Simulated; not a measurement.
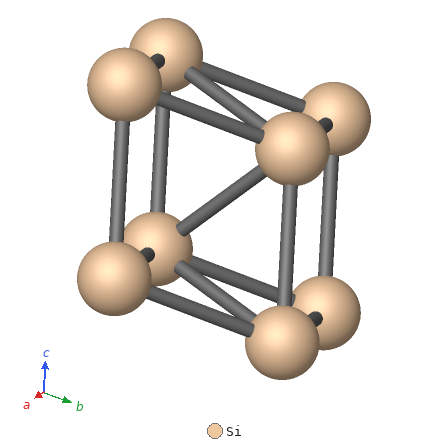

System: Si, space group I4/mmm (No. 139). The picture shows the cell.

Structure:
```
CELL_PARAMETERS angstrom
-1.62691 1.62691 1.32033
1.62691 -1.62691 1.32033
1.62691 1.62691 -1.32033
ATOMIC_POSITIONS crystal
Si 0.00000 0.00000 0.00000
```

How it was computed, with an electronic-structure code: deformation of a crystal at fixed volume, lengths along the axis scaled against those across it, fractional coordinates fixed, by plane-wave density functional theory with PAW datasets, free energies less that of the undisturbed cell, pressure positive in compression; scalar-relativistic. Level: r2SCAN, no spin polarisation.

wave cutoff 500 eV; k mesh 26×26×26; occupations Gaussian; smearing width 0.15 eV; k shift (0, 0, 0) (mesh steps); start as given; path tetragonal; axis direction (0, 0, 1) (Cartesian unit vector).

Describe the result: the energy change and pressure against relative axial ratio. The relative axial ratio takes the values 0.80, 0.85, 0.92, 0.96, 1.00, 1.05, 1.10, 1.20, 1.30.

The energy change is 127 meV/atom at relative axial ratio 0.80 and 55 meV/atom at 1.30; the lowest computed point is at relative axial ratio 0.96 (−4 meV/atom); the curve passes over a maximum at 1.20 (59 meV/atom) and turns down again towards the edge of the range. The pressure goes from 9.152 GPa at relative axial ratio 0.80 to 0.806 GPa at 1.30, not monotonically, with a low of −0.100 GPa at 1.05.

```json
{"axial ratio relative to the start": "0.80", "energy change (meV/atom)": "127", "pressure (GPa)": "9.152"}
{"axial ratio relative to the start": "0.85", "energy change (meV/atom)": "44", "pressure (GPa)": "4.727"}
{"axial ratio relative to the start": "0.92", "energy change (meV/atom)": "0", "pressure (GPa)": "1.358"}
{"axial ratio relative to the start": "0.96", "energy change (meV/atom)": "-4", "pressure (GPa)": "0.285"}
{"axial ratio relative to the start": "1.00", "energy change (meV/atom)": "0", "pressure (GPa)": "-0.069"}
{"axial ratio relative to the start": "1.05", "energy change (meV/atom)": "12", "pressure (GPa)": "-0.100"}
{"axial ratio relative to the start": "1.10", "energy change (meV/atom)": "29", "pressure (GPa)": "0.235"}
{"axial ratio relative to the start": "1.20", "energy change (meV/atom)": "59", "pressure (GPa)": "0.977"}
{"axial ratio relative to the start": "1.30", "energy change (meV/atom)": "55", "pressure (GPa)": "0.806"}
```

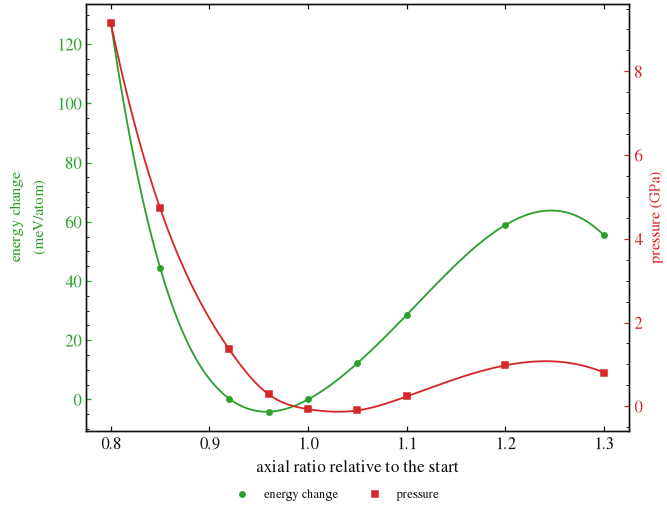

Note: reference crystal is not relaxed; the atomic fractions, and in a volume scan the shape, are frozen while scaling, which makes layered, chain and framework solids too stiff.

Timing: 9 of the runs behind this (r2SCAN single point) took 6 to 12 s of wall time each (median 7.9 s), on one thread of Intel Xeon 6975P-C (Granite Rapids). Launch command: `dft run input.yaml --threads 1 --pin off --max-ram 2560MiB --backend cpu --events-out ev --progress --plain --runs-dir out`. The hosts were shared, so the times are rough. The program was a development build.
